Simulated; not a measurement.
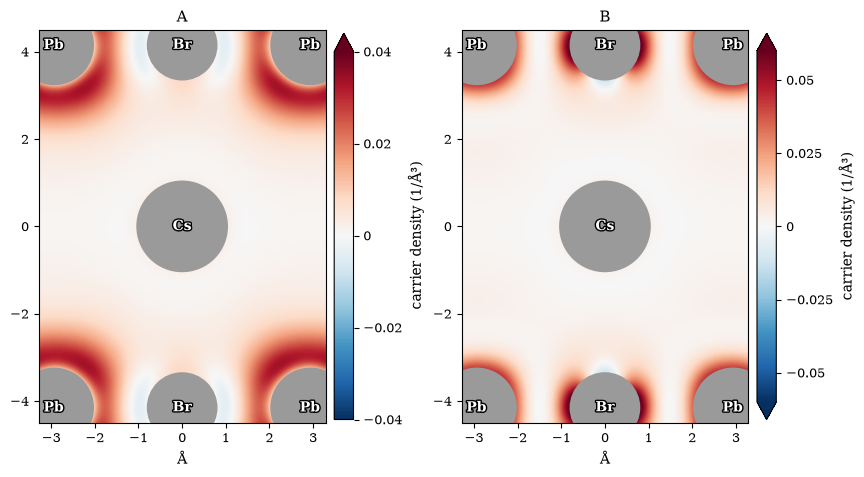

CsPbBr$_{3}$, doped once with holes and once with electrons (0.25 e in the calculation's cell of 5 atoms, uniform background, atoms fixed). Each panel shows the carrier's density (positive where it sits) on the (101̄) plane of the conventional cell; grey discs cover the cores. Cores are masked to 1.0 Å (Cs), 0.9 Å (Pb) and 0.8 Å (Br).

Space group Pm-3m.

The calculation used an electronic-structure code, DFT PBE, scalar-relativistic, plane waves, PAW.

Q: Which panel shows the hole and which the electron?

A: A is the electron: outside the cores it is densest 1.2 Å from a lead nucleus; it divides as Br about 60 %, Pb about 30 % and Cs about 10 %. B is the hole: outside the cores it is densest at the edge of the masked core of Br; it divides as Br about 75 %, Pb about 20 % and Cs about 10 %. Shares are sums over atomic cells sized by the Bader volumes, which fill 25 % (Cs), 10 % (Pb) and 65 % (Br) of the cell, so only an excess over these marks a preference; they are shares of the net change, screening included, and the band-edge orbitals themselves can be more concentrated.

Timing: 3 timed runs behind this (inputs of 5 atoms) took 23 to 24 s of wall time each, on 2 threads of Arm Neoverse N1. Launch command: `dft run input.yaml --threads 2 --pin off --max-ram 4096MiB --backend cpu --events-out ev --progress --plain --runs-dir out`. The hosts were shared, and the program was a development build.
